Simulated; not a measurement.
## Band-structure calculation of Cs₃Bi (part 1 of 2)

Cs₃Bi (slab, 12 atoms in the cell), computed with DFT PBEsol, scalar-relativistic, plane waves, PAW, no spin polarisation.

The structure derives from a Materials Project entry. It belongs to a series of runs on one base structure; here: bands of the relaxed slab. Figures and captions count atoms from 1; the log counts them from 0 in places.

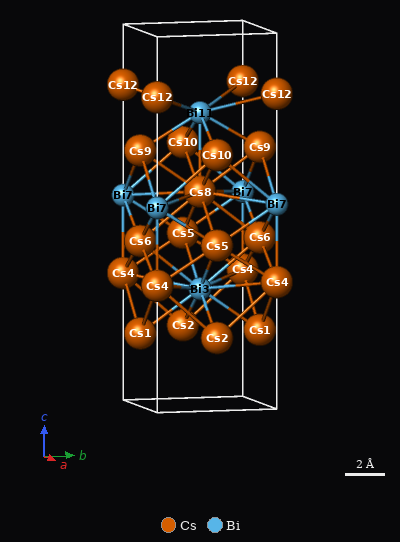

The structure as given in the input (ball-and-stick view of the cell of the calculation, with the vacuum cut short, seen slightly off an axis; atoms are numbered from 1 in the order of the input).

Summary

```csv
quantity,value
outcome,converged
electrons treated,126
free energy,−87001.0051 eV
"work function, top face",2.61 eV
"work function, bottom face",1.85 eV
Fermi energy,2.371 eV
gap on the k-point mesh,none (metallic)
work function (upper face),2.61 eV
largest force (length of the vector),0.007 eV/Å
hardware,"4 threads of Intel Xeon (Emerald Rapids), 16 GiB of memory available, shared host"
wall time,1.8 min (CPU time 7 min)
peak memory,4.4 GiB
```

Remarks

Warnings of the run: the density in the vacuum is higher than it should be, so vacuum levels may be off; the exchange-correlation potential is rough where the density is thin. Spin–orbit coupling is left out, which matters for Bi.

The input
```yaml
crystal:
  lattice:
    - [6.4939693251, 0.0, 0.0]
    - [0.0, 6.4939693251, 0.0]
    - [0.0, 0.0, 26.4798243664]
  atoms:
    - { symbol: Cs, position: [0.5, 0.0, 0.2717608346] }
    - { symbol: Cs, position: [0.0, 0.5, 0.2717608346] }
    - { symbol: Bi, position: [0.5, 0.5, 0.3567731648] }
    - { symbol: Cs, position: [0.0, 0.0, 0.3790331209] }
    - { symbol: Cs, position: [0.0, 0.5, 0.4550156176] }
    - { symbol: Cs, position: [0.5, 0.0, 0.4550156176] }
    - { symbol: Bi, position: [0.0, 0.0, 0.5333769525] }
    - { symbol: Cs, position: [0.5, 0.5, 0.5493695389] }
    - { symbol: Cs, position: [0.5, 0.0, 0.634538733] }
    - { symbol: Cs, position: [0.0, 0.5, 0.634538733] }
    - { symbol: Bi, position: [0.5, 0.5, 0.7062654165] }
    - { symbol: Cs, position: [0.0, 0.0, 0.752551436] }
basis:
  ecutwfc: 420
kpoints:
  mp_grid: { grid: [6, 6, 1] }
  band_path:
    path: [[0.5, 0, 0], [0, 0, 0], [0.5, 0.5, 0], [0.5, 0, 0]]
    npoints: 12
hamiltonian:
  xc: pbesol
scf:
  occupations: { method: gaussian, width: 0.05 }
  n_extra_bands: 30
output:
  forces: true
  eigenvalues: true
  populations: true
  fatbands: true
  write_density: true
  write_potential: true
  elf: true
  volumetric_format: npy
efield:
  axis: 3
  dipole_correction: true
  ramp_width: 0.04
```

Launched with:
```bash
dft run input.yaml --threads 4 --pin off --max-ram 10240MiB --backend cpu --events-out ev --progress --plain --runs-dir out
```

The program's output
```
scf.n_extra_bands = 30 over 63 filled bands (N_el = 126.0): the run solves 93 bands
Engine: dft, x86_64-unknown-linux-gnu
Pseudopotentials: kind: paw
Pseudopotential: Cs, paw, valence charge 9, recommended cutoff 420 eV (normal), Cs.paw
Pseudopotential: Bi, paw, valence charge 15, recommended cutoff 420 eV (normal), Bi.paw
Functional definition: PBEsol
  exchange = pbesol_x
  correlation = pbesol_c
Crystal: 12 atoms, lattice volume = 1116.698 Å³
Basis set: ecut = 420 eV, 21821 PW (Γ), exchange–correlation on 90×90×360 points (8 copies of the dense FFT grid, shifted against one another)
Bands: 93, of which v1, the nominal top of the filled ones, is band 63 counted from 1 (62 counted from 0)
Symmetry: 8 space group operations
Space group: P4mm (ITA 99), of the structure as read, at distance tolerance 1.0e-4 Å
k-points: 10 of 36
Non-local potential: Cs, projectors of the file, l = 0: 3, l = 1: 2, l = 2: 2, l = 3: 2
Non-local potential: Bi, projectors of the file, l = 0: 2, l = 1: 2, l = 2: 2, l = 3: 2
PAW form: soft (Blöchl's): semilocal exchange-correlation on the pseudo side does not see the compensation charge
PAW frozen core: Cs, regenerated for the run's functional, and the local potential with it (the file was generated under x = pbe(κ = 0.804, μ = 0.2195149727645171), c = pbe(β = 0.06672455060314922))
PAW frozen core: Bi, regenerated for the run's functional, and the local potential with it (the file was generated under x = pbe(κ = 0.804, μ = 0.2195149727645171), c = pbe(β = 0.06672455060314922))
PAW one-centre angular grid: Cs, 194 points (default); XC on 64 Gauss nodes
PAW one-centre angular grid: Bi, 590 points (default); XC on 64 Gauss nodes
Initial density: superposition of atomic densities (neutral atoms: chi_scale 0, normalization atom), corrected by the library's trained network
Initial wavefunctions: pseudopotential atomic-orbital guess
Functional: x = pbesol(κ = 0.804, μ = 0.12345679012345678), c = pbesol(β = 0.046)
SCF iter   1: F=—  HF=-87001.222775 eV  |F-HF|=—  |Δ(HF+E_count)|=         —  Δρ=2.92e-3  dr2=4.68e0  ethr=1.77e-3  p=-0.015 e·Å  D=-2.49e-3 V/Å  ΔV_dip=0.07 eV  dr2_dipole=4.35e0  V_vac-E_F(+/−)=2.69/2.63 eV  ⟨swp⟩=11.5  Hψ=5664  notcnv=0  defer=79
efield: sawtooth ramp at fractional position 0.9922 (placed from the atoms, in the widest stretch of the axis that holds none; the zero of the levels goes with the place), width 0.0400; the density the first Hamiltonian is built on has a dipole p = -0.015 e·Å; the dipole correction subtracts the counter field D = -2.49e-3 V/Å, which shifts the + side's vacuum level by +0.07 eV against the − side's; the planar-averaged density in the ramp window peaks in size at 9.5e-5 e/Å³
preconditioner: auto → LDOS  [metal: Δε(μ)=0.046 eV  Ē_g=10.223 eV  σ=0.050 eV  W_gap=0.44  n_scr=110 (ndim 8)  ℏωp=9.8 eV  f_vac=0.401  D(μ)=2.37/eV (n_scr^D=4)  β→1.0]
SCF iter   2: F=—  HF=-87003.836441 eV  |F-HF|=—  |Δ(HF+E_count)|=    2.61e0  Δρ=1.36e-2  dr2=1.39e2  ethr=1.77e-3  p=-0.539 e·Å  D=-8.74e-2 V/Å  ΔV_dip=2.31 eV  dr2_dipole=1.58e2  V_vac-E_F(+/−)=2.65/0.34 eV  ⟨swp⟩=3.0  Hψ=1260  notcnv=0  defer=236  recentre
SCF iter   3: F=—  HF=-87001.097668 eV  |F-HF|=—  |Δ(HF+E_count)|=    2.74e0  Δρ=1.87e-3  dr2=1.99e0  ethr=1.77e-3  p=-0.042 e·Å  D=-6.85e-3 V/Å  ΔV_dip=0.18 eV  dr2_dipole=1.94e0  V_vac-E_F(+/−)=2.69/2.50 eV  ⟨swp⟩=3.0  Hψ=1364  notcnv=0  defer=111
SCF iter   4: F=—  HF=-87001.022265 eV  |F-HF|=—  |Δ(HF+E_count)|=   7.54e-2  Δρ=5.90e-4  dr2=2.11e-1  ethr=1.58e-3  p=-0.078 e·Å  D=-1.27e-2 V/Å  ΔV_dip=0.34 eV  dr2_dipole=2.26e-1  V_vac-E_F(+/−)=2.61/2.28 eV  ⟨swp⟩=1.3  Hψ=967  notcnv=0  defer=142
SCF iter   5: F=—  HF=-87001.011934 eV  |F-HF|=—  |Δ(HF+E_count)|=   1.03e-2  Δρ=3.83e-4  dr2=1.23e-1  ethr=1.68e-4  p=-0.099 e·Å  D=-1.61e-2 V/Å  ΔV_dip=0.43 eV  dr2_dipole=1.49e-1  V_vac-E_F(+/−)=2.60/2.17 eV  ⟨swp⟩=2.0  Hψ=736  notcnv=0  defer=222
SCF iter   6: F=—  HF=-87001.008526 eV  |F-HF|=—  |Δ(HF+E_count)|=   3.41e-3  Δρ=3.01e-4  dr2=6.43e-2  ethr=9.80e-5  p=-0.117 e·Å  D=-1.89e-2 V/Å  ΔV_dip=0.50 eV  dr2_dipole=7.77e-2  V_vac-E_F(+/−)=2.60/2.10 eV  ⟨swp⟩=1.0  Hψ=742  notcnv=0  defer=223
SCF iter   7: F=—  HF=-87001.005569 eV  |F-HF|=—  |Δ(HF+E_count)|=   2.96e-3  Δρ=1.71e-4  dr2=9.56e-3  ethr=5.10e-5  p=-0.136 e·Å  D=-2.21e-2 V/Å  ΔV_dip=0.58 eV  dr2_dipole=1.14e-2  V_vac-E_F(+/−)=2.60/2.02 eV  ⟨swp⟩=1.0  Hψ=736  notcnv=0  defer=224
SCF iter   8: F=—  HF=-87001.005132 eV  |F-HF|=—  |Δ(HF+E_count)|=   4.38e-4  Δρ=1.31e-4  dr2=2.68e-3  ethr=7.59e-6  p=-0.159 e·Å  D=-2.58e-2 V/Å  ΔV_dip=0.68 eV  dr2_dipole=8.41e-4  V_vac-E_F(+/−)=2.60/1.92 eV  ⟨swp⟩=1.5  Hψ=758  notcnv=0  defer=224
SCF iter   9: F=—  HF=-87001.005266 eV  |F-HF|=—  |Δ(HF+E_count)|=   1.34e-4  Δρ=6.90e-5  dr2=3.65e-4  ethr=2.13e-6  p=-0.177 e·Å  D=-2.87e-2 V/Å  ΔV_dip=0.76 eV  dr2_dipole=9.50e-6  V_vac-E_F(+/−)=2.61/1.85 eV  ⟨swp⟩=2.1  Hψ=826  notcnv=0  defer=224
SCF iter  10: F=—  HF=-87001.005242 eV  |F-HF|=—  |Δ(HF+E_count)|=   2.41e-5  Δρ=2.68e-5  dr2=9.13e-5  ethr=2.89e-7  p=-0.174 e·Å  D=-2.82e-2 V/Å  ΔV_dip=0.75 eV  dr2_dipole=4.93e-5  V_vac-E_F(+/−)=2.61/1.86 eV  ⟨swp⟩=2.0  Hψ=768  notcnv=0  defer=224
SCF iter  11: F=—  HF=-87001.005138 eV  |F-HF|=—  |Δ(HF+E_count)|=   1.04e-4  Δρ=1.47e-5  dr2=6.89e-5  ethr=7.25e-8  p=-0.175 e·Å  D=-2.83e-2 V/Å  ΔV_dip=0.75 eV  dr2_dipole=6.36e-5  V_vac-E_F(+/−)=2.61/1.85 eV  ⟨swp⟩=1.6  Hψ=947  notcnv=0  defer=225
SCF iter  12: F=—  HF=-87001.005140 eV  |F-HF|=—  |Δ(HF+E_count)|=   1.77e-6  Δρ=9.31e-6  dr2=3.19e-5  ethr=5.47e-8  p=-0.175 e·Å  D=-2.84e-2 V/Å  ΔV_dip=0.75 eV  dr2_dipole=3.05e-5  V_vac-E_F(+/−)=2.61/1.85 eV  ⟨swp⟩=1.4  Hψ=698  notcnv=0  defer=225
SCF iter  13: F=—  HF=-87001.005140 eV  |F-HF|=—  |Δ(HF+E_count)|=   2.52e-7  Δρ=3.05e-6  dr2=1.37e-6  ethr=2.53e-8  p=-0.175 e·Å  D=-2.84e-2 V/Å  ΔV_dip=0.75 eV  dr2_dipole=9.66e-7  V_vac-E_F(+/−)=2.61/1.85 eV  ⟨swp⟩=1.4  Hψ=718  notcnv=0  defer=225
SCF iter  14: F=-87001.005140 eV  HF=-87001.005140 eV  |F-HF|=2.68e-8  |Δ(HF+E_count)|=   3.72e-8  Δρ=6.83e-7  dr2=3.19e-8  ethr=7.94e-11  p=-0.175 e·Å  D=-2.84e-2 V/Å  ΔV_dip=0.75 eV  dr2_dipole=2.12e-8  V_vac-E_F(+/−)=2.61/1.85 eV  ⟨swp⟩=23.0  Hψ=9788  notcnv=0
WARN: efield: at this solve's end the planar-averaged density reaches 6.37e-5 e/Å³ inside the ramp window [0.9544, 0.0699] (bound 1e-5 e/Å³); the window's nearer edge stands 5.34 Å from this solve's nearest atom along the axis. Its work functions, free energy, forces, stress, dipole, levels and responses can be off, and this figure does not tell by how much. A short vacuum, a low `basis.ecutwfc` or `basis.ecutrho_ratio` and negative occupations (`scf.occupations.method`) can put density there. See the manual's quickstart, § The vacuum guard
SCF 1 converged in 14 iterations: F = -87001.005140 eV  dr2 = 3.19e-8
  greatest PAW one-centre occupation: 0.987 electrons in one spin orbital (limit 2), on the Bi atom at site 10 (counted from 0), in its partial waves of l = 2
```

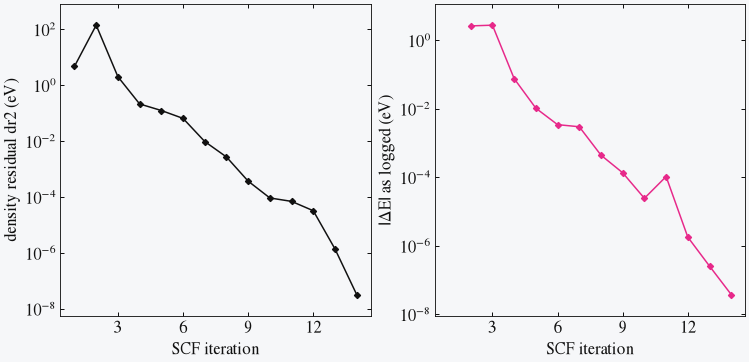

Convergence of the self-consistent field: density residual dr2 and size of the energy change against the SCF iteration. The residual comes down, with one marked jump up, by a factor of about 30, at step 2.

```
NSCF: frozen V_eff on 37 k-points
efield: sawtooth ramp at fractional position 0.9922 (kept from the solve that this one continues, or follows in the run), width 0.0400; the density the first Hamiltonian is built on has a dipole p = -0.175 e·Å; the dipole correction subtracts the counter field D = -2.84e-2 V/Å, which shifts the + side's vacuum level by +0.75 eV against the − side's; the planar-averaged density in the ramp window peaks in size at 6.4e-5 e/Å³
WARN: The output density's exchange-correlation potential varies sharply where the density is thin. Do not read a vacuum level from v_tot or v_xc, or from such a field of the output density. On a cell that repeats whose density bears no net charge and no dipole along the vacuum's axis use v_es (v_loc + v_h of the components); under efield.dipole_correction with no amplitude use v_es + v_field, which holds any external_charges[].barrier, or the levels of the report's work_function block, which leave it out; under a non-zero efield.amplitude the vacuum is tilted and has no level; on a cell that repeats and bears such a dipole with no correction it is tilted too, and efield.dipole_correction with no amplitude gives each side of its ramp a level where efield: is served; in a cell that repeats whose density bears a net charge (total_charge, or a fill off its count) it is curved and has none; of a slab under crystal.periodic whose density bears no net charge use v_es, which has a level on each side, short of where the two are joined; of another it falls or rises all the way out and has none; of a slab beside external_charges read slab_vacuum_level instead, which it has where they leave it neutral. The grid or the basis barely resolves most such structure, and the values can differ between equally converged runs; as a rule a tighter scf.convergence.dr2_threshold does not remove it. Where the density itself ripples (under the LDA too) a higher basis.ecutwfc lessens it. The files hold the spikes' plane waves up to the density's cutoff. Files: v_tot_of_output_density and the like, and their columns of v_z.tsv (output.write_potential); v_xc_of_output_density and the like, and their columns of v_comp_z.tsv (output.write_potential_components). Measured: with its Gaussian average of σ = 0.25 Å subtracted twice, the exchange-correlation potential is over 0.1 eV at 11479 of the grid points where the equally averaged density (valence and model cores) is under 1e-3 e/Å³, and 0.570 eV at the most among them, at an averaged density of 3.0e-6 e/Å³. The input density's (outcome.potential() and, of a run that writes arrays, v_tot and v_xc) is over 0.1 eV, so measured, at 11524 points of its own thin density, 0.574 eV at the most. See output.write_potential in the manual, Limitations
SCF converged after 14 iterations
Free energy (F): -87001.005140 eV
Harris-Foulkes:  -87001.005140 eV  (|F-HF|=2.68e-8)
Internal energy: -87000.993280 eV  (E = F + TS)
E sigma→0 (E₀):  -87000.999210 eV
Entropy (-TS):   -0.011860 eV (-0.988 meV/atom)
Fermi energy:    2.370513 eV
Dipole field:    D = -0.028511 V/Å  (p = -0.175950 e·Å, saw-weighted, corrected)
Work function:   Φ+ = 2.6069 eV   Φ− = 1.8513 eV
```
